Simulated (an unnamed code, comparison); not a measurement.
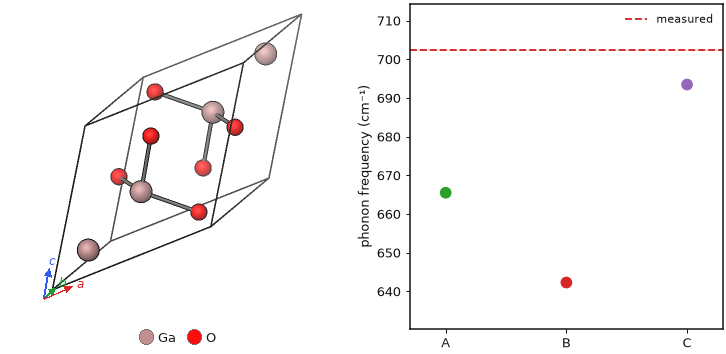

Plotted: longitudinal (LO) partner of zone-centre mode A2u no. 2: LO level 2 of that symmetry counted upwards, wave vector along the dipole (c) by several levels of theory beside the measured value for Ga₂O₃ (alpha, corundum), space group R-3c (No. 167). The labels are replaced by letters. In alphabetical order the cases are: PBE; PBEsol; r2SCAN. The cell is drawn beside the plot.

Starting cell:
```xyz
10
Lattice="2.4997 1.4432 4.5003 -2.4997 1.4432 4.5003 0.0000 -2.8864 4.5003" Properties=species:S:1:pos:R:3 pbc="T T T"
Ga    0.0000    0.0000    4.8058
Ga    0.0000    0.0000    1.9447
Ga    0.0000    0.0000    8.6952
Ga    0.0000    0.0000   11.5563
O    -0.9869    1.4432    7.8756
O    -0.7564   -1.5763    7.8756
O     1.7433    0.1331    7.8756
O     0.9869   -1.4432    5.6254
O     0.7564    1.5763    5.6254
O    -1.7433   -0.1331    5.6254
```

How it was computed, with the unnamed code: density functional and related methods for the ideal system with static nuclei, beside a published experiment.

- measurement temperature: 300 K

The measurement: infrared spectroscopic ellipsometry; epitaxial films on m-plane and c-plane sapphire.

Question: Which letter stands for which level of theory?

Answer: A: PBEsol (665.5 cm⁻¹); B: PBE (642.3 cm⁻¹); C: r2SCAN (693.5 cm⁻¹).

Note: about the measurement and the calculation: same LO level; the paper counts downwards; runs made as convergence tests (coarser mesh, lower cutoff, thinner slab) are left out here.

Notes kept with the whole set of runs made for this paper; some concern runs or levels that aren't shown here:
- Warning in the output of PBE, coarse k mesh gamma on 3×3×3: WARN: field response: ε∞ stands inside a basis, on 6×6×6 points; the force constants stand on the 3×3×3 k-mesh, whose period is 10.74 times the interband length at k = (0.0000, 0.0000, 0.0000), direct gap 2.636 eV, under 14: take them and everything formed from them as unconverged, and compare with a denser kpoints.mp_grid
- The levels marked 'coarse k mesh' or 'cutoff lowered' are unconverged on purpose, to show what the saving costs.
- The runs used are flagged as follows: the k mesh is coarse for the response to a field (PBE, coarse k mesh gamma on 3×3×3).
- A check of the database entry that serves as start cell says: measured hot, at 773 K. It is no reference to that extent; relaxed levels don't depend on it.
- Finished on this crystal but giving none of the quantities compared: PBEsol+SOC, G0W0 on PBE, dielectric-dependent PBE0, r2SCANh.

Time and hardware: 12 of the runs behind this (unnamed code) took 10 s to 38 min of wall time each (median 1.9 min), on 1 to 4 threads of various AMD EPYC, Arm Neoverse and Intel Xeon processors. For example: PBEsol cell relaxation (10 atoms), 10 s on 4 threads; r2SCAN cell relaxation (10 atoms), 12 s on 4 threads; PBE cell relaxation (2 runs, 10 atoms), 10 to 34 s each on 1 to 4 threads; r2SCAN phonon run, 7.7 min on 4 threads; PBEsol phonon run, 8.7 min on 4 threads; PBE phonon run (2 runs), 3.3 to 38 min each on 1 to 4 threads. Launch command of the longest: `dft run input.yaml --threads 4 --pin off --max-ram 10240MiB --backend cpu --events-out ev --progress --plain --runs-dir out`. This isn't a like-for-like benchmark. The hosts were shared, so the times are rough. The unnamed code was a development build.
